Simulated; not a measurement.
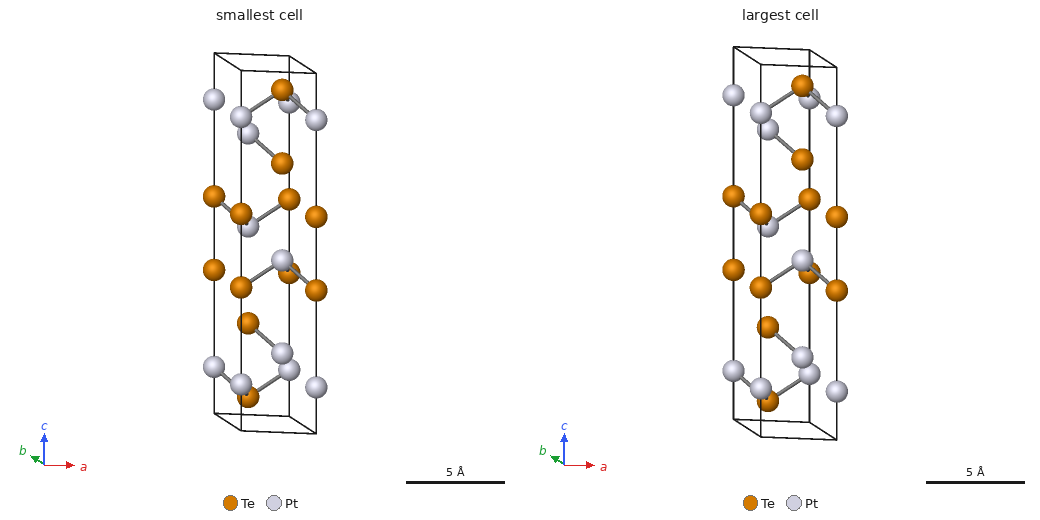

TePt, space group R-3m (No. 166), relaxed (cell and atoms, zero pressure) with four choices of dispersion term on top of PBEsol; the smallest and the largest of the relaxed conventional cells are drawn to one scale (sticks follow a distance rule). The start was a structure as deposited in the Crystallography Open Database.

Alike in all runs: unnamed code; functional PBEsol; potentials built-in PAW; cutoff 420 eV; k mesh 8 × 8 × 8 on the run's cell of 4 atoms; occupations fermi-dirac, width 0.05 eV; no spin polarisation; no spin-orbit coupling. All runs are metallic.

| level | volume (Å³/atom) | a (Å) | c (Å) |
| --- | --- | --- | --- |
| D3(BJ)-ATM | ? | ? | ? |
| D4 | 21.68 | 3.940 | 19.356 |
| none | 22.43 | 3.963 | 19.789 |
| D3(BJ) | 21.26 | 3.922 | 19.146 |

> Fill in the row of D3(BJ)-ATM.

Volume 21.44 Å³/atom; a 3.929 Å; c 19.246 Å. That is between D3(BJ) and D4 in volume.

> Order the levels by the relaxed volume, smallest first.

D3(BJ) (21.26 Å³/atom), D3(BJ)-ATM (21.44 Å³/atom), D4 (21.68 Å³/atom), none (22.43 Å³/atom). Rows within a few tenths of a per cent can't be told apart.

Caveat: the plane-wave basis is chosen anew once the cell has moved, so the energies of steps on either side of that aren't comparable; pairwise dispersion terms can overbind metals strongly; spin-orbit coupling is left out, which matters for Pt, if less for volumes and forces than for levels.

Time and hardware: 4 timed runs behind this (inputs of 4 atoms) took 36 to 42 s of wall time each, on 2 threads of AMD EPYC 7R43 (Zen 3). Among them: PBEsol cell relaxation, 36 s; PBEsol+D3(BJ) cell relaxation, 38 s; PBEsol+D4 cell relaxation, 42 s. Each time covers all that its run computed. The hosts were shared, so the times are rough. The program was a development build.
